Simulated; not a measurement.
System: BaMg₂As₂, space group P-3m1 (No. 164).

Input file:
```
crystal:
  lattice:
    - [4.4634223497, 0.0, 0.0]
    - [-2.2317111748, 3.8654371426, 0.0]
    - [0.0, 0.0, 7.6502968766]
  atoms:
    - { symbol: Ba, position: [0.0, 0.0, 0.0] }
    - { symbol: Mg, position: [0.6666666667, 0.3333333333, 0.3760310867] }
    - { symbol: Mg, position: [0.3333333333, 0.6666666667, 0.6239689133] }
    - { symbol: As, position: [0.6666666667, 0.3333333333, 0.7300658249] }
    - { symbol: As, position: [0.3333333333, 0.6666666667, 0.2699341751] }
kpoints:
  mp_grid: { grid: [6, 6, 4] }
hamiltonian:
  xc: pbesol
scf:
  occupations: { method: fixed }
phonons:
  method: dfpt
  dielectric: true
  qpoints: [[0, 0, 0]]
  rigid_motions: translations
```

Run as:
```bash
dft run input.yaml --threads 4 --pin off --max-ram 5529MiB --backend cpu --events-out ev --progress --plain --runs-dir out
```

Calculation: Born effective charges by linear response at the zone centre, in units of the proton charge, Cartesian axes of the given cell; DFT, PBEsol, plane waves, PAW. Level: PBEsol, no spin polarisation.

periodic directions 3; potentials PAW; wave cutoff 420 eV; k mesh 6×6×4.

Predict the mean Born effective charge of each atom. The cases: Ba; Mg 1; Mg 2; As 1; As 2.

As 1 and As 2 share the largest size, 3.10 e, and the charges add up to 0.00 e. Ba is the most anisotropic: its diagonal components run from 2.46 to 3.22 e.

```csv
atom,mean Born effective charge (e),Born charge xx (e),Born charge zz (e)
Ba,2.71,2.461,3.222
Mg 1,1.74,1.781,1.659
Mg 2,1.74,1.781,1.659
As 1,-3.10,-3.012,-3.271
As 2,-3.10,-3.012,-3.271
```

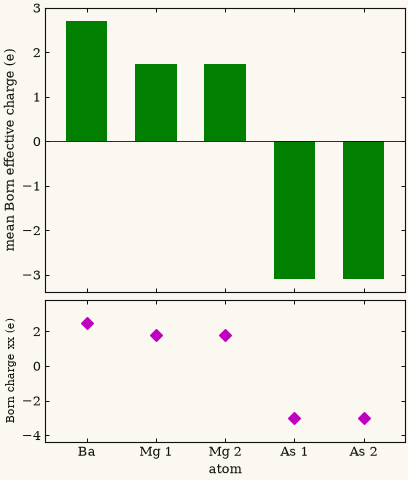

Caveats: response not fully shown to be converged on the k mesh.

The PBEsol phonon run behind this took 90 s (wall time) on 4 threads of Intel Xeon Platinum 8488C (Sapphire Rapids), with a peak memory of 2 GiB. The host was shared, so the time is rough. The program was a development build.
